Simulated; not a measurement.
Elastic-constant calculation of RbCl (part 2 of 2)

Continued. System: RbCl (Pm-3m, 2 atoms in the cell). Method: DFT, PBEsol, all-electron LAPW, Ueff = -5 eV on Cl p, no spin polarisation; 6×6×6 k-mesh, fixed occupations. The structure derives from an entry of the Crystallography Open Database. Some settings of this run were made unusual or wrong on purpose.

Geometry of the input (Å; fractional positions):
```
3.8864  0.0000  0.0000
0.0000  3.8864  0.0000
0.0000  0.0000  3.8864
Rb 0.0000  0.0000  0.0000
Cl 0.5000  0.5000  0.5000
```

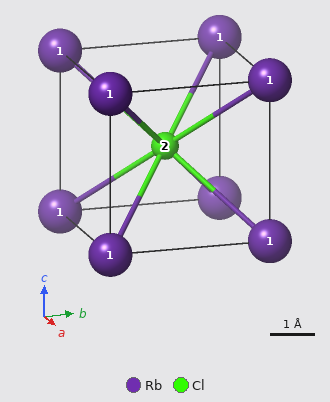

Fig. 1: The structure as given in the input (ball-and-stick view of the cell of the calculation, seen slightly off an axis; atoms are numbered from 1 in the order of the input).

Output, continued
```
SCF iter   1: F=—  HF=-93616.052000 eV  |F-HF|=—  |Δ(HF+E_count)|=         —  Δρ=1.88e-4  dr2=3.27e-5  ethr=7.77e-8  ⟨swp⟩=6.2  Hψ=10057  notcnv=0
preconditioner: auto → Resta (q_TF=auto, 2.559 Å⁻¹)  ε∞=2.9  [insulator: Δε(μ)=3.018 eV  Ē_g=13.138 eV  n_scr=18 (ndim 8)  ℏωp=18.1 eV  f_vac=0.138  ε∞_Penn≈2.9]
SCF iter   2: F=—  HF=-93616.051998 eV  |F-HF|=—  |Δ(HF+E_count)|=   1.90e-6  Δρ=1.20e-4  dr2=1.33e-5  ethr=7.77e-8  ⟨swp⟩=2.0  Hψ=4131  notcnv=0
iter 3 solved again at ethr=1.97e-9 eV; its pass at ethr=3.33e-8 eV (dr2=7.88e-7 eV) is discarded
SCF iter   3: F=—  HF=-93616.052002 eV  |F-HF|=—  |Δ(HF+E_count)|=   3.77e-6  Δρ=2.89e-5  dr2=7.87e-7  ethr=1.97e-9  ⟨swp⟩=2.0  Hψ=7009  notcnv=0
SCF iter   4: F=—  HF=-93616.052003 eV  |F-HF|=—  |Δ(HF+E_count)|=   7.69e-7  Δρ=5.39e-6  dr2=3.17e-8  ethr=1.97e-9  ⟨swp⟩=3.0  Hψ=4421  notcnv=0
SCF iter   5: F=—  HF=-93616.052003 eV  |F-HF|=—  |Δ(HF+E_count)|=   9.52e-8  Δρ=1.21e-6  dr2=6.62e-10  ethr=7.93e-11  ⟨swp⟩=3.0  Hψ=4438  notcnv=0
SCF iter   6: F=—  HF=-93616.052003 eV  |F-HF|=—  |Δ(HF+E_count)|=   1.11e-9  Δρ=4.11e-7  dr2=7.99e-11  ethr=4.74e-12 (applied; sched 1.65e-12)  ⟨swp⟩=3.0  Hψ=4398  notcnv=0
SCF iter   7: F=—  HF=-93616.052003 eV  |F-HF|=—  |Δ(HF+E_count)|=   1.50e-9  Δρ=1.47e-7  dr2=1.15e-11  ethr=4.42e-12 (applied; sched 1.00e-12)  ⟨swp⟩=2.3  Hψ=4145  notcnv=0
SCF iter   8: F=—  HF=-93616.052003 eV  |F-HF|=—  |Δ(HF+E_count)|=  5.68e-10  Δρ=5.34e-8  dr2=1.72e-12  ethr=4.36e-12 (applied; sched 1.00e-12)  ⟨swp⟩=2.0  Hψ=4131  notcnv=0
SCF iter   9: F=-93616.052003 eV  HF=-93616.052003 eV  |F-HF|=4.37e-11  |Δ(HF+E_count)|=  4.37e-11  Δρ=7.40e-9  dr2=3.65e-14  ethr=4.36e-12 (applied; sched 1.00e-12)  ⟨swp⟩=2.0  Hψ=4131  notcnv=0
SCF 6 converged in 9 iterations: F = -93616.052003 eV  dr2 = 3.65e-14
Crystal: 2 atoms, lattice volume = 58.699 Å³
Basis set: ecut = 140.9500505678865 eV, 251 PW (Γ), exchange–correlation at level 2
iter 1 solved again at ethr=1.91e-8 eV; its pass at ethr=1.00e-1 eV (dr2=7.63e-6 eV) is discarded
SCF iter   1: F=—  HF=-93616.052351 eV  |F-HF|=—  |Δ(HF+E_count)|=         —  Δρ=9.40e-5  dr2=8.16e-6  ethr=1.91e-8  ⟨swp⟩=7.0  Hψ=10570  notcnv=0
preconditioner: auto → Resta (q_TF=auto, 2.559 Å⁻¹)  ε∞=2.9  [insulator: Δε(μ)=3.018 eV  Ē_g=13.138 eV  n_scr=18 (ndim 8)  ℏωp=18.1 eV  f_vac=0.137  ε∞_Penn≈2.9]
SCF iter   2: F=—  HF=-93616.052350 eV  |F-HF|=—  |Δ(HF+E_count)|=   4.60e-7  Δρ=5.99e-5  dr2=3.33e-6  ethr=1.91e-8  ⟨swp⟩=2.0  Hψ=4128  notcnv=0
iter 3 solved again at ethr=4.87e-10 eV; its pass at ethr=8.32e-9 eV (dr2=1.95e-7 eV) is discarded
SCF iter   3: F=—  HF=-93616.052351 eV  |F-HF|=—  |Δ(HF+E_count)|=   9.40e-7  Δρ=1.44e-5  dr2=1.94e-7  ethr=4.87e-10  ⟨swp⟩=2.0  Hψ=7008  notcnv=0
SCF iter   4: F=—  HF=-93616.052352 eV  |F-HF|=—  |Δ(HF+E_count)|=   1.82e-7  Δρ=1.46e-6  dr2=2.19e-9  ethr=4.86e-10  ⟨swp⟩=3.0  Hψ=4417  notcnv=0
SCF iter   5: F=—  HF=-93616.052352 eV  |F-HF|=—  |Δ(HF+E_count)|=   9.33e-9  Δρ=5.61e-7  dr2=1.47e-10  ethr=5.46e-12  ⟨swp⟩=3.1  Hψ=4463  notcnv=0
SCF iter   6: F=—  HF=-93616.052352 eV  |F-HF|=—  |Δ(HF+E_count)|=  3.93e-10  Δρ=1.90e-7  dr2=1.70e-11  ethr=4.52e-12 (applied; sched 1.00e-12)  ⟨swp⟩=3.0  Hψ=4222  notcnv=0
SCF iter   7: F=—  HF=-93616.052352 eV  |F-HF|=—  |Δ(HF+E_count)|=  7.28e-10  Δρ=7.83e-8  dr2=3.18e-12  ethr=4.37e-12 (applied; sched 1.00e-12)  ⟨swp⟩=2.0  Hψ=4128  notcnv=0
SCF iter   8: F=—  HF=-93616.052352 eV  |F-HF|=—  |Δ(HF+E_count)|=  2.18e-10  Δρ=2.85e-8  dr2=4.60e-13  ethr=4.37e-12 (applied; sched 1.00e-12)  ⟨swp⟩=2.0  Hψ=4128  notcnv=0
SCF iter   9: F=-93616.052352 eV  HF=-93616.052352 eV  |F-HF|=2.91e-11  |Δ(HF+E_count)|=  1.75e-10  Δρ=4.01e-9  dr2=1.05e-14  ethr=4.37e-12 (applied; sched 1.00e-12)  ⟨swp⟩=2.0  Hψ=4128  notcnv=0
SCF 7 converged in 9 iterations: F = -93616.052352 eV  dr2 = 1.05e-14
iter 1 solved again at ethr=2.26e-8 eV; its pass at ethr=1.00e-1 eV (dr2=9.04e-6 eV) is discarded
SCF iter   1: F=—  HF=-93616.052351 eV  |F-HF|=—  |Δ(HF+E_count)|=         —  Δρ=9.40e-5  dr2=8.16e-6  ethr=2.26e-8  ⟨swp⟩=6.8  Hψ=10520  notcnv=0
SCF iter   2: F=—  HF=-93616.052350 eV  |F-HF|=—  |Δ(HF+E_count)|=   4.59e-7  Δρ=5.99e-5  dr2=3.33e-6  ethr=2.04e-8  ⟨swp⟩=2.0  Hψ=4128  notcnv=0
iter 3 solved again at ethr=4.86e-10 eV; its pass at ethr=8.32e-9 eV (dr2=1.95e-7 eV) is discarded
SCF iter   3: F=—  HF=-93616.052351 eV  |F-HF|=—  |Δ(HF+E_count)|=   9.40e-7  Δρ=1.44e-5  dr2=1.94e-7  ethr=4.86e-10  ⟨swp⟩=2.0  Hψ=7005  notcnv=0
SCF iter   4: F=—  HF=-93616.052352 eV  |F-HF|=—  |Δ(HF+E_count)|=   1.83e-7  Δρ=1.51e-6  dr2=2.36e-9  ethr=4.86e-10  ⟨swp⟩=3.0  Hψ=4417  notcnv=0
SCF iter   5: F=—  HF=-93616.052352 eV  |F-HF|=—  |Δ(HF+E_count)|=   9.82e-9  Δρ=5.65e-7  dr2=1.48e-10  ethr=5.89e-12  ⟨swp⟩=3.1  Hψ=4465  notcnv=0
SCF iter   6: F=—  HF=-93616.052352 eV  |F-HF|=—  |Δ(HF+E_count)|=  2.62e-10  Δρ=1.91e-7  dr2=1.72e-11  ethr=4.52e-12 (applied; sched 1.00e-12)  ⟨swp⟩=3.0  Hψ=4224  notcnv=0
SCF iter   7: F=—  HF=-93616.052352 eV  |F-HF|=—  |Δ(HF+E_count)|=  5.09e-10  Δρ=7.78e-8  dr2=3.14e-12  ethr=4.37e-12 (applied; sched 1.00e-12)  ⟨swp⟩=2.0  Hψ=4128  notcnv=0
SCF iter   8: F=—  HF=-93616.052352 eV  |F-HF|=—  |Δ(HF+E_count)|=  5.82e-11  Δρ=2.83e-8  dr2=4.54e-13  ethr=4.37e-12 (applied; sched 1.00e-12)  ⟨swp⟩=2.0  Hψ=4128  notcnv=0
SCF iter   9: F=-93616.052352 eV  HF=-93616.052352 eV  |F-HF|=2.91e-11  |Δ(HF+E_count)|=  7.28e-11  Δρ=3.93e-9  dr2=1.01e-14  ethr=4.37e-12 (applied; sched 1.00e-12)  ⟨swp⟩=2.0  Hψ=4128  notcnv=0
SCF 8 converged in 9 iterations: F = -93616.052352 eV  dr2 = 1.01e-14
iter 1 solved again at ethr=8.48e-8 eV; its pass at ethr=1.00e-1 eV (dr2=3.39e-5 eV) is discarded
SCF iter   1: F=—  HF=-93616.052000 eV  |F-HF|=—  |Δ(HF+E_count)|=         —  Δρ=1.88e-4  dr2=3.27e-5  ethr=8.48e-8  ⟨swp⟩=6.2  Hψ=10021  notcnv=0
SCF iter   2: F=—  HF=-93616.051998 eV  |F-HF|=—  |Δ(HF+E_count)|=   1.89e-6  Δρ=1.20e-4  dr2=1.33e-5  ethr=8.16e-8  ⟨swp⟩=2.0  Hψ=4131  notcnv=0
iter 3 solved again at ethr=1.97e-9 eV; its pass at ethr=3.33e-8 eV (dr2=7.88e-7 eV) is discarded
SCF iter   3: F=—  HF=-93616.052002 eV  |F-HF|=—  |Δ(HF+E_count)|=   3.77e-6  Δρ=2.89e-5  dr2=7.86e-7  ethr=1.97e-9  ⟨swp⟩=2.0  Hψ=7008  notcnv=0
SCF iter   4: F=—  HF=-93616.052003 eV  |F-HF|=—  |Δ(HF+E_count)|=   7.70e-7  Δρ=5.38e-6  dr2=3.16e-8  ethr=1.97e-9  ⟨swp⟩=3.0  Hψ=4421  notcnv=0
SCF iter   5: F=—  HF=-93616.052003 eV  |F-HF|=—  |Δ(HF+E_count)|=   9.58e-8  Δρ=1.21e-6  dr2=6.60e-10  ethr=7.91e-11  ⟨swp⟩=3.0  Hψ=4437  notcnv=0
SCF iter   6: F=—  HF=-93616.052003 eV  |F-HF|=—  |Δ(HF+E_count)|=  9.02e-10  Δρ=4.14e-7  dr2=8.11e-11  ethr=4.74e-12 (applied; sched 1.65e-12)  ⟨swp⟩=3.0  Hψ=4398  notcnv=0
SCF iter   7: F=—  HF=-93616.052003 eV  |F-HF|=—  |Δ(HF+E_count)|=   1.48e-9  Δρ=1.51e-7  dr2=1.21e-11  ethr=4.42e-12 (applied; sched 1.00e-12)  ⟨swp⟩=2.2  Hψ=4144  notcnv=0
SCF iter   8: F=—  HF=-93616.052003 eV  |F-HF|=—  |Δ(HF+E_count)|=  5.24e-10  Δρ=5.40e-8  dr2=1.75e-12  ethr=4.36e-12 (applied; sched 1.00e-12)  ⟨swp⟩=2.0  Hψ=4131  notcnv=0
SCF iter   9: F=-93616.052003 eV  HF=-93616.052003 eV  |F-HF|=4.37e-11  |Δ(HF+E_count)|=  1.16e-10  Δρ=7.33e-9  dr2=3.58e-14  ethr=4.36e-12 (applied; sched 1.00e-12)  ⟨swp⟩=2.0  Hψ=4131  notcnv=0
SCF 9 converged in 9 iterations: F = -93616.052003 eV  dr2 = 3.58e-14
SCF converged after 13 iterations
Free energy (F): -93616.052470 eV
Harris-Foulkes:  -93616.052470 eV  (|F-HF|=5.82e-11)
Internal energy: -93616.052470 eV  (E = F + TS)
E sigma→0 (E₀):  -93616.052470 eV
Fermi energy:    5.833148 eV
--- Per-component energies (eV) ---
  E_band       = -3804.972225
  E_kinetic    = 95946.237712
  E_xc         = -3442.223066
  E_hubbard    = -0.710016  (on-site DFT+U / exact-exchange correction)
  E_vhub       = 12.832534  (the Hubbard potential's part of the band-sum identity)
  E_electrostatic = -186119.357099  (all electrons and nuclei)
  E_smearing   = -0.000000  (= −TS)
  E_closure    = 0.000000  (closes the sum)
  E_atoms      = -93608.657328  (free atoms, spherical and without spin; not in F)
  Σ components = -93616.052470   (vs F -93616.052470, Δ=0.00e0)
  Basis errors (estimates in eV, not in F): energy 2.4e-4 per atom: plane waves 2.2e-4 (1.2e-4 summed), levels above the bands 0.0e0, relativity 8.6e-9, radial functions 2.0e-5, core shells 1.8e-7; eigenvalues (radial functions only) 3.6e-6; not estimated: angular momenta, meshes, grids; target (lapw.basis_error) 5.0e-4; muffin-tin radii Cl 1.602 Å, Rb 1.662 Å
--- Forces (eV/Å), atoms counted from 1 ---
  atom   1  Rb    -0.00000000    -0.00000000     0.00000000
  atom   2  Cl     0.00000000    -0.00000000     0.00000000
  max |Σ_I F_I| component: 3.94e-31 eV/Å
--- Stress (GPa, compression-positive) ---
        0.306021      -0.000000       0.000000
       -0.000000       0.306021       0.000000
        0.000000       0.000000       0.306021
  P = ⅓ Tr σ = 0.3060 GPa (3.060 kbar)
--- Band table (eV; the first three rows and the last of 20) ---
  k-point 0: bands = ["-239.7347", "-212.7722", "-212.7722", "-212.7722", "-178.9522", "-178.9522", "-178.9522", "-92.1859", "-92.1859", "-92.1849", "-92.1849", "-92.1849", "-20.2450", "-8.8897", "-4.1416", "-4.1416", "-4.1416", "5.7328", "5.7328", "5.7328", "8.8513", "10.0491", "10.0491", "15.0618"]
  k-point 1: bands = ["-239.7347", "-212.7722", "-212.7722", "-212.7722", "-178.9522", "-178.9522", "-178.9522", "-92.1859", "-92.1859", "-92.1849", "-92.1849", "-92.1849", "-20.2330", "-8.8920", "-4.2203", "-4.1258", "-4.1258", "5.0901", "5.7024", "5.7024", "9.6965", "10.2851", "10.7009", "14.8868"]
  k-point 2: bands = ["-239.7347", "-212.7722", "-212.7722", "-212.7722", "-178.9522", "-178.9522", "-178.9522", "-92.1859", "-92.1859", "-92.1849", "-92.1849", "-92.1849", "-20.2052", "-8.9008", "-4.3645", "-4.0940", "-4.0940", "4.2254", "5.6385", "5.6385", "10.9454", "11.2469", "12.0089", "14.5108"]
  k-point 19: bands = ["-239.7347", "-212.7722", "-212.7722", "-212.7722", "-178.9522", "-178.9522", "-178.9522", "-92.1859", "-92.1859", "-92.1849", "-92.1849", "-92.1849", "-20.1243", "-8.5621", "-4.5345", "-4.5345", "-4.5345", "4.5164", "4.5164", "4.5164", "13.5841", "13.5841", "13.5841", "13.8269"]
Occupation matrices written to [file]
--- Elastic constants: 2 strain directions × 4 members + reference (group order 48) ---
  dense FFT box of the reference and of every strained cell: 16×16×16
  strains applied: 11, 23; error gains: componentwise 1.00 (the most a stress slope's error grows in a printed constant), spectral 1.73 (1 for all six strains in a standard setting)
  C = ∂σ_k/∂η_j (tension-positive GPa; Voigt order 11 22 33 23 13 12):
        44.199      9.553      9.553     -0.000     -0.000     -0.000
         9.553     44.199      9.553     -0.000     -0.000     -0.000
         9.553      9.553     44.199     -0.000     -0.000     -0.000
        -0.000     -0.000     -0.000      9.701      0.000      0.000
         0.000      0.000     -0.000     -0.000      9.701     -0.000
         0.000     -0.000      0.000      0.000      0.000      9.701
  reference stress σ⁰ (GPa):     -0.306     -0.306     -0.306      0.000      0.000      0.000
  no Pulay correction (none for the plane-wave cutoff is built on LAPW): the batch's stresses and constants are at fixed plane waves
  C* (energy form; C + prestress term) asymmetry max|C*_kj − C*_jk| = 1.776e-15 GPa — a small one proves nothing (zero by symmetry where the batch's group is 432, −43m or m−3m); a large one is finite-difference/SCF noise where every solve meets its electron count
  moduli (Voigt/Reuss/Hill, GPa): K = 21.10/21.10/21.10   G = 12.75/11.77/12.26   E = 30.82   ν = 0.257
  mechanically stable: yes (min eigenvalue of sym C = 9.70 GPa)
  where every solve meets its electron count the energy-path curvature estimates C_jj along a normal strain and C_jj − ¼(σ⁰_aa + σ⁰_bb) along a shear (ab), closely only under elastic.basis: deformed
  strain η (Voigt 11):  stress-route row diagonal C_11 = 44.20 GPa, energy-path curvature d²(F+E_count)/dδ²/Ω₀ = 44.44 GPa
    cells at ±δ against ±2δ: C11 44.22 and 44.26 GPa, apart by 0.11 % of the column's largest entry
         δ    σ_11 (GPa)             F (eV)   n_scf  n_hpsi   n_pw
    -1.600e-2      -1.0387      -93616.0485540      10   39915    251   relax 0 steps, max|allowed force component| 3.70e-31 eV/Å
    -8.000e-3      -0.6658      -93616.0510487       9   37013    251   relax 0 steps, max|allowed force component| 5.55e-32 eV/Å
     8.000e-3       0.0416      -93616.0528493       9   36937    251   relax 0 steps, max|allowed force component| 2.93e-32 eV/Å
     1.600e-2       0.3777      -93616.0522286      10   39830    251   relax 0 steps, max|allowed force component| 2.47e-32 eV/Å
  strain η (Voigt 23):  stress-route row diagonal C_44 = 9.70 GPa, energy-path curvature d²(F+E_count)/dδ²/Ω₀ = 10.11 GPa
    cells at ±δ against ±2δ: C44 9.70 and 9.71 GPa, apart by 0.08 % of the column's largest entry
         δ    σ_23 (GPa)             F (eV)   n_scf  n_hpsi   n_pw
    -1.600e-2      -0.1554      -93616.0520025       9   47473    251   relax 0 steps, max|allowed force component| 3.45e-31 eV/Å
    -8.000e-3      -0.0776      -93616.0523516       9   47808    251   relax 0 steps, max|allowed force component| 2.22e-30 eV/Å
     8.000e-3       0.0776      -93616.0523516       9   47753    251   relax 0 steps, max|allowed force component| 7.60e-31 eV/Å
     1.600e-2       0.1554      -93616.0520025       9   47432    251   relax 0 steps, max|allowed force component| 3.45e-31 eV/Å
```

What the run reported

| quantity | value |
| --- | --- |
| outcome | converged |
| space group (tolerance 0.01 Å) | Pm-3m (221) |
| electrons in bands | 40 |
| free energy | −93616.0525 eV |
| Fermi energy | 5.833 eV |
| gap on the k-point mesh | 3.02 eV |
| pressure | 0.31 GPa |
| largest force (length of the vector) | under 0.001 eV/Å |
| wall time | 55 s |
| peak memory | 0.37 GiB |

Diagnosis

The input was spoiled on purpose: an enormous or negative U (`hamiltonian.hubbard`). Such a U lies far outside the physical range. The program still converged; that alone doesn't make its numbers results for the intended system.

Hardware: one thread of Intel Xeon Platinum 8488C (Sapphire Rapids). The host was shared with other jobs. The program was a development build.
